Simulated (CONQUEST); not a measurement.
## A series of single points on MgS

System: MgS (Fm-3m, 4 atoms in the cell).
Method: Kohn-Sham DFT of a periodic cell, PBEsol, PseudoDojo NC PBEsol, no spin polarisation (CONQUEST 1.3).

The 7 runs differ only in the geometry, by an even scaling of the cell at fixed fractional positions. The structure derives from an entry of the Crystallography Open Database.

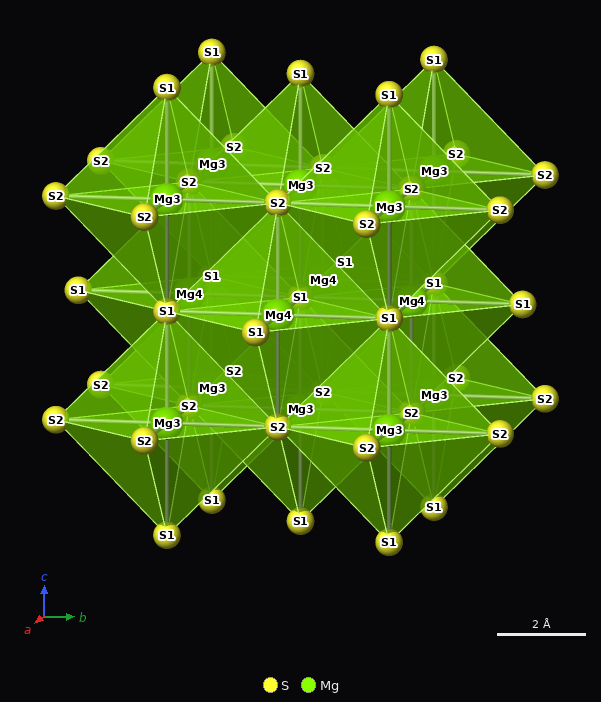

Figure 1. The structure of run 4 (polyhedral view of the cell 2 times as large as that of the calculation, set on its symmetry axes, seen slightly off an axis; polyhedra are completed across the faces of the cell; atoms are numbered from 1 in the order of the input). An atom can appear more than once, as a periodic image.

### Input of run 4
```
IO.Title MgS
IO.Coordinates coords.dat
IO.FractionalAtomicCoords T
IO.Iprint 2
IO.Iprint_init 1
General.NumberOfSpecies 2
General.PseudopotentialType hamann
AtomMove.TypeOfRun static
AtomMove.FullStress T
Grid.PointsAlongX 36
Grid.PointsAlongY 36
Grid.PointsAlongZ 60
DM.SolutionMethod diagon
Diag.MPMesh T
Diag.GammaCentred T
Diag.MPMeshX 7
Diag.MPMeshY 7
Diag.MPMeshZ 5
Diag.kT 0.00183747
minE.SCTolerance 1e-6
SC.MaxIters 100
IO.AtomChargeOutput T
%block ChemicalSpeciesLabel
1 32.070 S
2 24.310 Mg
%endblock
```

Command:
```bash
OMP_NUM_THREADS=1 Conquest
```

Lattice vectors (Å) and fractional positions of run 4:
```
   3.679289    0.000000    0.000000
   0.000000    3.679289    0.000000
   0.000000    0.000000    5.203300
S   0.000000  0.000000  0.500000
S   0.500000  0.500000  0.000000
Mg  0.000000  0.000000  0.000000
Mg  0.500000  0.500000  0.500000
```

Run 6 has the same physical settings and fractional positions; its lattice vectors (Å) are:
```
   3.727706    0.000000    0.000000
   0.000000    3.727706    0.000000
   0.000000    0.000000    5.271772
```

### Results, with one run withheld

| run | volume per atom (Å³) | free energy per atom, from the lowest run given (meV) | pressure (GPa) | gap on the mesh (eV) |
| --- | --- | --- | --- | --- |
| 1 | 16.553 | 30.33 | 7.33 | 2.63 |
| 2 | 16.905 | 17.25 | 5.10 | 2.59 |
| 3 | 17.257 | 7.80 | 3.35 | 2.56 |
| 4 | 17.609 | 2.20 | 1.66 | 2.52 |
| 5 | 17.962 | 0.00 | 0.25 | 2.48 |
| 6 | 18.314 | ? | ? | ? |
| 7 | 18.666 | 5.94 | −2.81 | 2.41 |

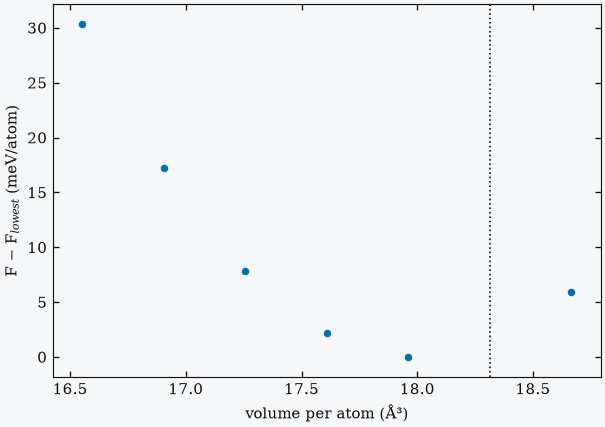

Figure 2. Free energy per atom of the runs given; the dotted line marks run 6.

What should run 6 give?

A cubic polynomial in V^(−2/3) (the Birch–Murnaghan form), fitted to the 6 runs given, misses them by at most 0.06 meV per atom. With x = V^(−2/3) − 0.14853 Å⁻², it reads F = 3.9842 + 2666.7 x + 4.2999e+05 x² − 5.1457e+06 x³ (meV per atom). At run 6 it gives 1.32 meV per atom, and the run itself gives 1.13. The slope of the fit gives a pressure −dF/dV of −1.36 GPa there, and the run prints −1.38 GPa. The fit has its minimum at 18.002 Å³ per atom, where V d²F/dV² gives 79.7 GPa: the bulk modulus at this level, since symmetry fixes the shape and the positions. The gap on the mesh goes, without turning, from 2.63 eV in run 1 to 2.41 eV in run 7; run 6 has 2.45 eV. These are gaps of this functional on this mesh, which can miss the band edges; they aren't the measured gap.

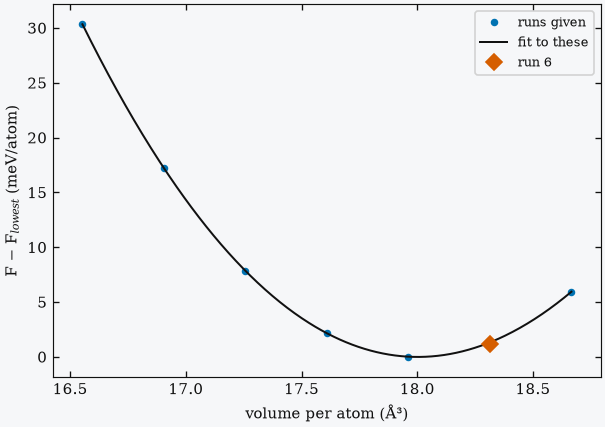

Figure 3. The fit and the withheld run.

### Some lines of the output (run 6)
```
[...]
      Using Fermi-Dirac smearing
          DFT Total Energy                 :      -140.791240599463578 Ha
          DFT Total Energy                 :      -140.814973879137654 Ha
          DFT Total Energy                 :      -140.815089527470434 Ha
          DFT Total Energy                 :      -140.815112215416775 Ha
          DFT Total Energy                 :      -140.815112440550848 Ha
          DFT Total Energy                 :      -140.815112442758675 Ha
          DFT Total Energy                 :      -140.815112452354867 Ha
      |* DFT total energy        =      -140.815112452354867 Ha
    force: Average pressure:     -1.38258825 GPa
```

Notes: With a small basis of atomic orbitals these values can differ much from converged plane-wave results.

Time and hardware: 7 timed runs behind this (PBEsol equation of state) took 23 to 28 s of wall time each (median 26 s), on one thread of AMD EPYC 9R45 (Zen 5). The hosts were shared with other jobs, which can slow a run.
